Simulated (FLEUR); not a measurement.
# A series of single points on TiSe2

System: TiSe2 (P-3m1, 3 atoms in the cell).
Method: Kohn-Sham DFT of a periodic cell, PBEsol, all-electron, no spin polarisation (FLEUR MaX-R8.1 (patched build s14)).

The 5 runs differ only in the geometry, by an even scaling of the cell at fixed fractional positions. The structure derives from an entry of the Crystallography Open Database.

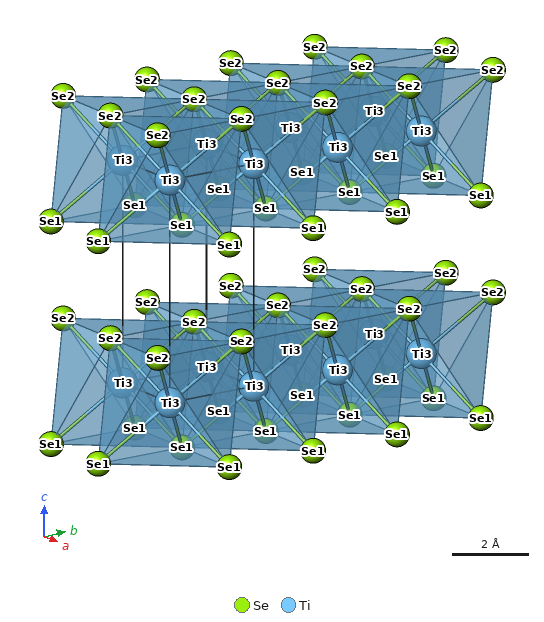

Figure 1. The structure of run 3 (polyhedral view of the cell of the calculation, repeated 1 × 3 × 1, seen slightly off an axis; polyhedra are completed across the faces of the cell; atoms are numbered from 1 in the order of the input).

### Input of run 3
```
<?xml version="1.0" encoding="UTF-8" standalone="no"?>
<fleurInput fleurInputVersion="0.39">
   <comment>
      TiSe2                                                                                               
   </comment>
   <calculationSetup>
      <cutoffs Kmax="3.96" Gmax="12.3" GmaxXC="12.3" numbands="0"/>
      <scfLoop itmax="60" minDistance="0.00001" maxIterBroyd="15" imix="Anderson" alpha="0.05" precondParam="0.0" spinf="2.0"/>
      <coreElectrons ctail="T" frcor="F" kcrel="0" coretail_lmax="0"/>
      <xcFunctional name="PBEs" relativisticCorrections="F"/>
      <magnetism jspins="1"/>
      <soc l_soc="F" theta="0.0" phi="0.0" spav="F"/>
      <expertModes spex="0" secvar="F"/>
      <geometryOptimization l_f="F" forcealpha="1.0" forcemix="BFGS" epsdisp="0.00001" epsforce="0.00001"/>
      <ldaU l_linMix="F" mixParam="0.05" spinf="1.0"/>
   </calculationSetup>
   <cell>
      <bzIntegration valenceElectrons="44.0" mode="hist" fermiSmearingEnergy="0.00183747">
         <kPointListSelection listName="default-1"/>
         <!-- k-points included here -->
         <xi:include xmlns:xi="http://www.w3.org/2001/XInclude" href="kpts.xml"> </xi:include>
      </bzIntegration>
      <!-- symmetry operations included here -->
      <xi:include xmlns:xi="http://www.w3.org/2001/XInclude" href="sym.xml"> </xi:include>
      <bulkLattice scale="1.0000000000">
         <bravaisMatrix>
            <row-1>    6.6820715765855994     0.0000000000000000     0.0000000000000000</row-1>
            <row-2>   -3.3410357882927997     5.7868437352635045     0.0000000000000000</row-2>
            <row-3>    0.0000000000000000     0.0000000000000000    11.3459156520983981</row-3>
         </bravaisMatrix>
      </bulkLattice>
   </cell>
   <atomSpecies>
      <species name="Selenium (Se)" element="Se" atomicNumber="34">
         <mtSphere radius="2.17" gridPoints="737" logIncrement="0.017"/>
         <atomicCutoffs lmax="9" lnonsphr="7"/>
         <electronConfig flipSpins="F">
            <coreConfig>(1s1/2) (2s1/2) (2p1/2) (2p3/2) (3s1/2) (3p1/2) (3p3/2)</coreConfig>
            <valenceConfig>(3d3/2) (3d5/2) (4s1/2) (4p1/2) (4p3/2)</valenceConfig>
            <stateOccupation state="(4p1/2)" spinUp="0.666667" spinDown="0.666667"/>
            <stateOccupation state="(4p3/2)" spinUp="1.333333" spinDown="1.333333"/>
         </electronConfig>
         <energyParameters s="4" p="4" d="4" f="4"/>
         <lo type="SCLO" l="2" n="3" eDeriv="0"/>
         <lo type="SCLO" l="0" n="4" eDeriv="2"/>
         <lo type="SCLO" l="1" n="4" eDeriv="2"/>
         <lo type="SCLO" l="3" n="4" eDeriv="2"/>
      </species>
      <species name="Titanium (Ti)" element="Ti" atomicNumber="22">
         <mtSphere radius="2.17" gridPoints="737" logIncrement="0.016"/>
         <atomicCutoffs lmax="9" lnonsphr="7"/>
         <electronConfig flipSpins="F">
            <coreConfig>(1s1/2) (2s1/2) (2p1/2) (2p3/2)</coreConfig>
            <valenceConfig>(3s1/2) (3p1/2) (3p3/2) (4s1/2) (3d3/2) (3d5/2)</valenceConfig>
            <stateOccupation state="(3d3/2)" spinUp="0.400000" spinDown="0.400000"/>
            <stateOccupation state="(3d5/2)" spinUp="0.600000" spinDown="0.600000"/>
         </electronConfig>
         <energyParameters s="4" p="4" d="3" f="4"/>
         <lo type="SCLO" l="0" n="3" eDeriv="0"/>
         <lo type="SCLO" l="1" n="3" eDeriv="0"/>
         <lo type="SCLO" l="1" n="3" eDeriv="1"/>
         <lo type="SCLO" l="2" n="3" eDeriv="2"/>
         <lo type="SCLO" l="3" n="4" eDeriv="2"/>
      </species>
   </atomSpecies>
   <atomGroups>
      <atomGroup species="Selenium (Se)">
         <relPos label="                   1">-1.000/3.000 1.000/3.000 -.2552000000</relPos>
         <relPos label="                   2">1.000/3.000 -1.000/3.000 .2552000000</relPos>
         <force calculate="T" relaxXYZ="TTT"/>
      </atomGroup>
      <atomGroup species="Titanium (Ti)">
         <relPos label="                   3">.0000000000 .0000000000 .0000000000</relPos>
         <force calculate="T" relaxXYZ="TTT"/>
      </atomGroup>
   </atomGroups>
   <output dos="F" band="F" slice="F">
      <checks vchk="F" cdinf="F"/>
      <bandDOS minEnergy="-.5*Htr" maxEnergy="0.5*Htr" sigma="0.015" storeEVData="T"/>
      <vacuumDOS vacdos="F" integ="F" star="F" nstars="0" locx1="0.0" locy1="0.0" locx2="0.0" locy2="0.0" nstm="0" tworkf="0.0"/>
      <unfoldingBand unfoldBand="F" supercellX="1" supercellY="1" supercellZ="1"/>
      <plotting iplot="0" polar="F">
         <plot TwoD="T" vec1="  1.0  0.0  0.0" vec2="  0.0  1.0  0.0" vec3="  0.0  0.0  1.0" zero="  0.0  0.0  0.0" file="plot"/>
      </plotting>
      <chargeDensitySlicing numkpt="0" minEigenval="0.0" maxEigenval="0.0" nnne="0" pallst="F"/>
      <specialOutput eonly="F"/>
      <magneticCircularDichroism mcd="F" energyLo="-10.0" energyUp="0.0"/>
   </output>
  <!-- We include the file relax.xml here to enable relaxations (see documentation) -->
  <xi:include xmlns:xi="http://www.w3.org/2001/XInclude" href="relax.xml"> <xi:fallback/> </xi:include>
</fleurInput>
```

Command:
```bash
inpgen -f crystal.txt -profile fastHighL; fleur
```

Run 4 has the same physical settings and fractional positions; its lattice vectors (Å) are:
```
   3.582532    0.000000    0.000000
  -1.791266    3.102563    0.000000
   0.000000    0.000000    6.083009
```

### Results, with one run withheld

```tsv
run	volume per atom (Å³)	free energy per atom, from the lowest run given (meV)
1	20.371	5.94
2	20.804	0.00
3	21.671	3.70
4	22.538	?
5	22.971	40.10
```

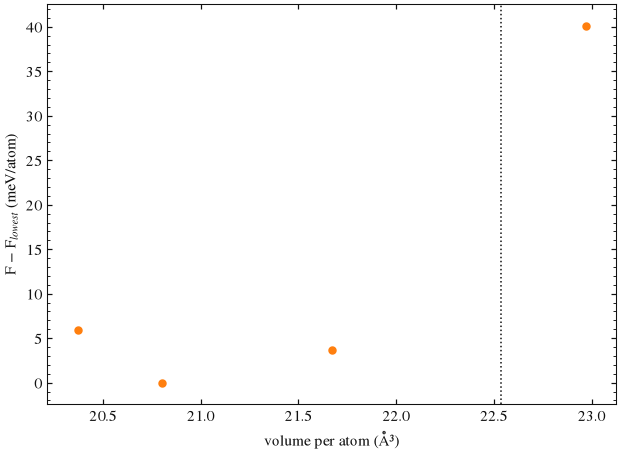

Figure 2. Free energy per atom of the runs given; the dotted line marks run 4.

Fit the runs given and predict run 4.

A quadratic polynomial in V^(−2/3) (the Birch–Murnaghan form), fitted to the 4 runs given, misses them by at most 0.08 meV per atom. With x = V^(−2/3) − 0.12967 Å⁻², it reads F = 0.66452 − 2157.8 x + 7.6118e+05 x² (meV per atom). At run 4 it gives 24.36 meV per atom, and the run itself gives 24.33. The fit has its minimum at 21.070 Å³ per atom, where V d²F/dV² gives 88.4 GPa. Cell shape and fractional positions are held, so this is the stiffness under even scaling; the relaxed bulk modulus wasn't computed and can be far lower in a crystal of layers, chains or molecules like this one.

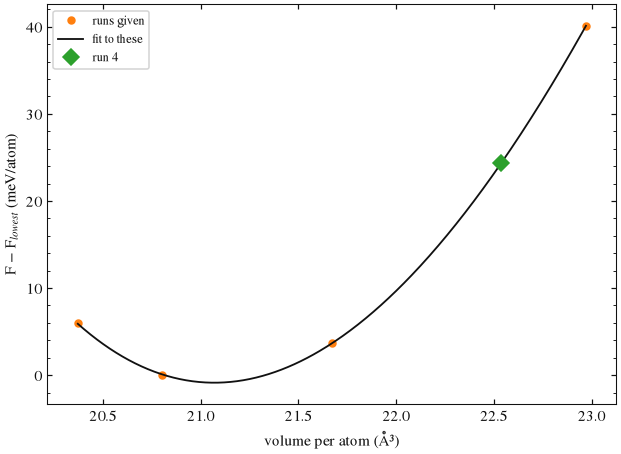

Figure 3. The fit and the withheld run.

### Output (run 4)
```
Welcome to FLEUR        (www.flapw.de)
      MaX-Release 8.1          (www.max-centre.eu)

 ========== k-point set info ==========
 Selected k-point list: default-1
 k-point list type: mesh
 9 x 9 x 5
 Number of k points: 50

 ------------Calculation Setup---------------------------
 Number of OMP-threads    :            1
 Number of basis functions:          606
 Approximate size of matrices (H+S) per k-point:         0.005 GB
 --------------------------------------------------------

 Iteration:     1   Distance:       8.09321504 me/bohr^3

 Iteration:     2   Distance:       7.01205537 me/bohr^3

 Iteration:     3   Distance:       4.17389095 me/bohr^3

 Iteration:     4   Distance:       4.10470109 me/bohr^3

 Iteration:     5   Distance:       2.39164271 me/bohr^3

 Iteration:     6   Distance:       0.68534894 me/bohr^3

 Iteration:     7   Distance:       0.50974293 me/bohr^3

 Iteration:     8   Distance:       0.09581261 me/bohr^3

 Iteration:     9   Distance:       0.07890538 me/bohr^3

 Iteration:    10   Distance:       0.02018995 me/bohr^3

 Iteration:    11   Distance:       0.02801184 me/bohr^3

 Iteration:    12   Distance:       0.00467562 me/bohr^3

 Iteration:    13   Distance:       0.00061718 me/bohr^3

 Iteration:    14   Distance:       0.00030350 me/bohr^3

 Iteration:    15   Distance:       0.00009362 me/bohr^3

 Iteration:    16   Distance:       0.00006428 me/bohr^3

 Iteration:    17   Distance:       0.00003743 me/bohr^3

 Iteration:    18   Distance:       0.00001204 me/bohr^3

 Iteration:    19   Distance:       0.00000345 me/bohr^3

 ********************************************************************
 Run finished successfully
 Stop message:
   all done
 ********************************************************************
```

Cost: 5 timed runs behind this (PBEsol equation of state; inputs of 3 atoms) took 69 to 92 s of wall time each (median 76 s), on one thread of Intel Xeon Platinum 8375C (Ice Lake). The hosts were shared, so the times are rough.
